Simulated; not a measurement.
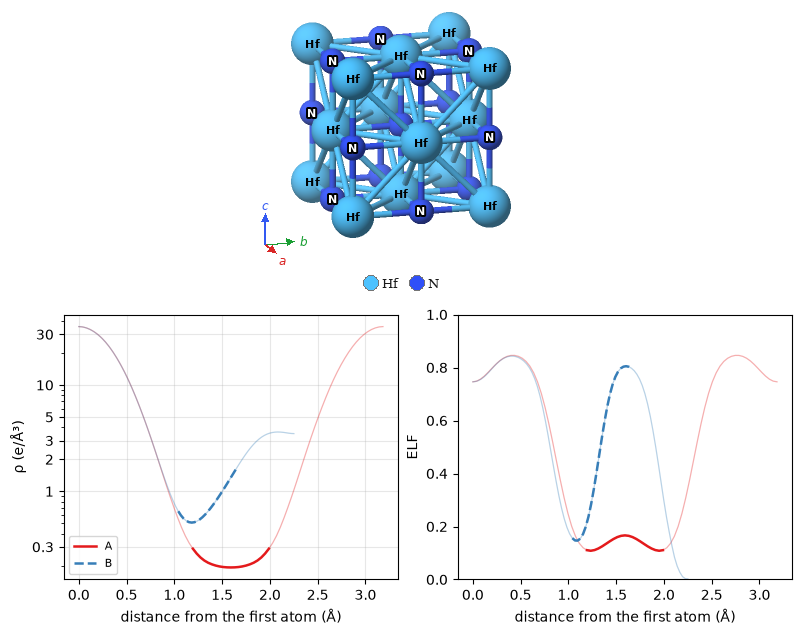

Figure. HfN. Valence charge density (pseudo) and ELF along straight lines between neighbouring atoms. Thin, pale parts lie inside the atomic spheres. The structure is drawn too.

Space group Fm-3m; a cell that goes back to a database of computed crystals (as listed there, or changed since), not necessarily the ambient phase; computed without spin polarisation.

Level of theory: DFT PBEsol, scalar-relativistic, plane waves, PAW.

Core electrons are frozen (PAW), and the valence fields are smoothed inside the atomic spheres.

```
CELL_PARAMETERS angstrom
4.50174 0.00000 0.00000
0.00000 4.50174 0.00000
0.00000 0.00000 4.50174
ATOMIC_POSITIONS crystal
Hf 0.00000 0.00000 0.00000
Hf 0.50000 0.50000 0.00000
Hf 0.50000 0.00000 0.50000
Hf 0.00000 0.50000 0.50000
N 0.50000 0.00000 0.00000
N 0.00000 0.50000 0.00000
N 0.00000 0.00000 0.50000
N 0.50000 0.50000 0.50000
```

> Which curve belongs to which contact (Hf–Hf and Hf–N)? The first atom named is at distance zero.

Curve A: Hf–Hf (3.18 Å): ρ is about 0.19 e/Å³ halfway; the ELF is about 0.15 at the midpoint (no shared electron pair shows on this line). Curve B: Hf–N (2.25 Å): ρ at the midpoint is about 0.53 e/Å³; the ELF peaks at about 0.80 in the valence shell of N, 0.6 Å from its nucleus, and drops to about 0.15 between the two atoms (no localised pair shows between them).

Timing: a run of the PBEsol cell relaxation behind this (2 atoms in its input) took 22 s of wall time on one thread of Arm Neoverse V1, with a peak memory of 0.36 GiB. The command was `dft run input.yaml --threads 1 --pin off --max-ram 2560MiB --backend cpu --events-out ev --progress --plain --runs-dir out`. The host was shared with other jobs. The program was a development build.
